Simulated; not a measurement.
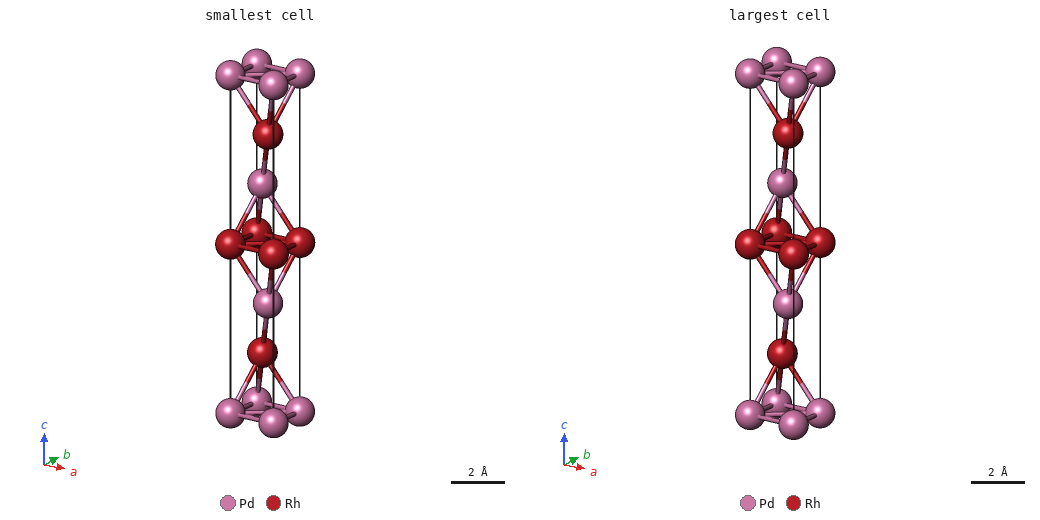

PdRh, space group R-3m (No. 166), relaxed (cell and atoms, zero pressure) with four choices of dispersion term on top of PBEsol; the smallest and the largest of the relaxed conventional cells are drawn to one scale (sticks follow a distance rule). The start was a structure listed in the Materials Project. It needn't be the stable form of this composition.

Alike in all runs: unnamed code; functional PBEsol; potentials built-in PAW; cutoff 420 eV; k mesh 11 × 11 × 11 on the run's cell of 2 atoms; occupations fermi-dirac, width 0.05 eV; no spin polarisation; no spin-orbit coupling. All runs are metallic.

| level | volume (Å³/atom) | a (Å) | c (Å) |
| --- | --- | --- | --- |
| D3(BJ)-ATM | 13.73 | 2.686 | 13.180 |
| D3(BJ) | ? | ? | ? |
| none | 14.02 | 2.705 | 13.276 |
| D4 | 13.80 | 2.691 | 13.199 |

**What does D3(BJ) give?**

Volume 13.62 Å³/atom; a 2.680 Å; c 13.145 Å. That is the smallest volume of all.

**Order the levels by the relaxed volume, smallest first.**

D3(BJ) (13.62 Å³/atom), D3(BJ)-ATM (13.73 Å³/atom), D4 (13.80 Å³/atom), none (14.02 Å³/atom). Rows within a few tenths of a per cent can't be told apart.

Caveat: the plane-wave basis is chosen anew once the cell has moved, so the energies of steps on either side of that aren't comparable; pairwise dispersion terms can overbind metals strongly.

Time and hardware: 4 timed runs behind this (inputs of 2 atoms) needed 26 to 33 s of wall time each, on 2 threads of Intel Xeon at 2.5 GHz (Skylake/Cascade Lake). Of these: PBEsol+D3(BJ) cell relaxation, 26 s; PBEsol+D4 cell relaxation, 28 s; PBEsol cell relaxation, 29 s. This isn't a like-for-like benchmark. The hosts were shared, and the program was a development build.
